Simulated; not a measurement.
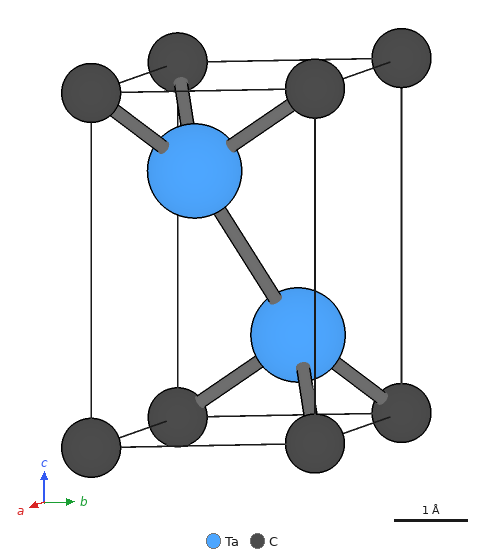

The structure above is drawn in ball-and-stick style and viewed slightly off an axis. The frame is the conventional unit cell; atoms at its boundary are shown with their periodic copies.

Q: Determine the stoichiometry.

A: Ta2C. The cell holds 2 Ta, 1 C, counting shared atoms by their share.

Q: What kind of lattice is this?

A: Primitive hexagonal lattice; the crystal system is trigonal.

Q: What space-group symmetry does the structure have?

A: P-3m1 (No. 164), with Ta on 2d and C on 1a.

Starting structure: a measured structure from the Crystallography Open Database. The structure drawn was relaxed with the program, DFT PBE, scalar-relativistic, plane waves, PAW.

Time and hardware: the PBE cell relaxation behind this took 3.2 min of wall time on one thread of Intel Xeon Platinum 8488C (Sapphire Rapids). Shared host; development build.
